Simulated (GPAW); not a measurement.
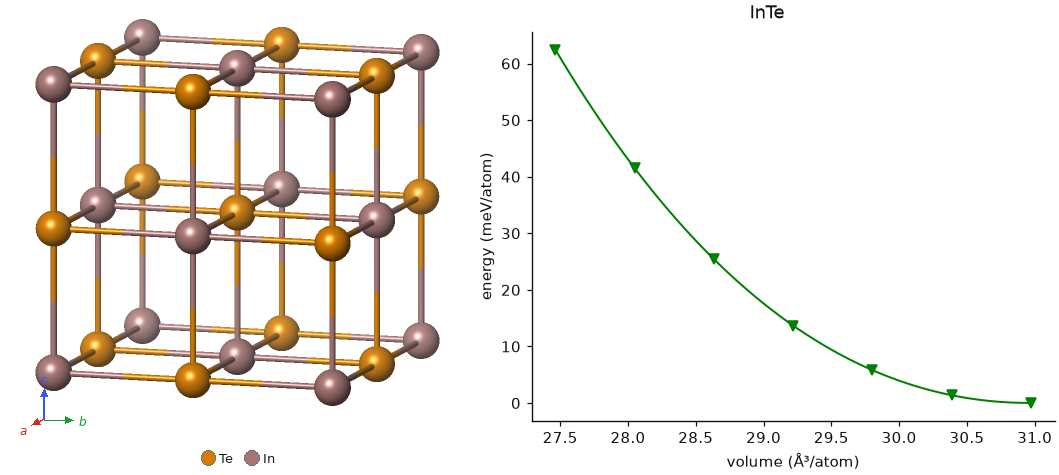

Plotted: energy against volume for InTe, space group Fm-3m (No. 225). The conventional cell is drawn beside the plot.

Cell as given: a = 4.356 Å, b = 4.356 Å, c = 4.356 Å, α = 60.00°, β = 60.00°, γ = 60.00°; 2 atoms.

Computed with GPAW 26.7.0: PAW DFT in plane waves, on a grid or in atomic orbitals, no spin polarisation; energies at scaled volumes of the given cell, shape and fractions fixed, counted from the fit's minimum, third-order Birch-Murnaghan fit. Level: PBE.

- k mesh: 8×8×8
- occupations: Fermi–Dirac
- smearing width: 0.05 eV
- potentials: GPAW PAW data sets (gpaw data 1.2.1)
- wave cutoff: 600 eV
- program settings: basis pw

This calculation gives: equilibrium volume 30.96 Å³/atom and bulk modulus 39.9 GPa.

Now In is replaced by Bi on all its sites, which gives BiTe in the same structure. The second calculation uses k mesh 7×7×7. How do these quantities change?

The equilibrium volume rises from 30.96 to 34.37 Å³/atom (+11 %) and the bulk modulus rises from 39.9 to 46.6 GPa (+17 %).

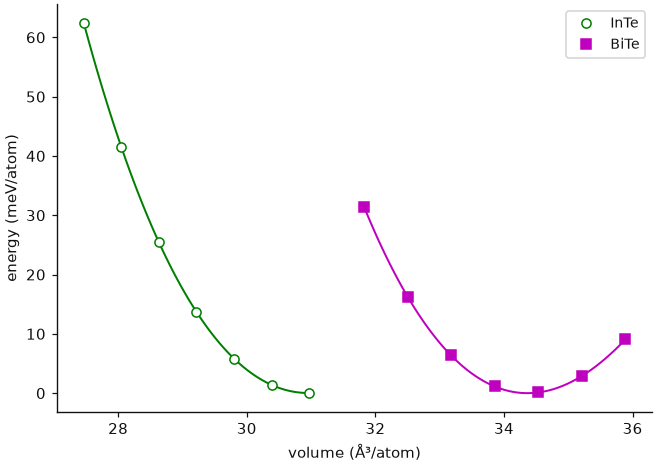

The two results together.

For InTe, limits of the calculation: the fit and the printed pressures may not fully agree, or the minimum may lie near the end of the range.

For BiTe, limits of the calculation: spin-orbit coupling left out, heavy elements.

V0 and the bulk modulus come from third-order Birch–Murnaghan fits.

Of two timed runs behind this (PBE equation of state; inputs of 2 atoms), the shorter took 85 s of wall time and the longer 2.3 min, on one thread of Arm Neoverse V1 or Intel Xeon Platinum 8488C (Sapphire Rapids). The hosts were shared with other jobs.
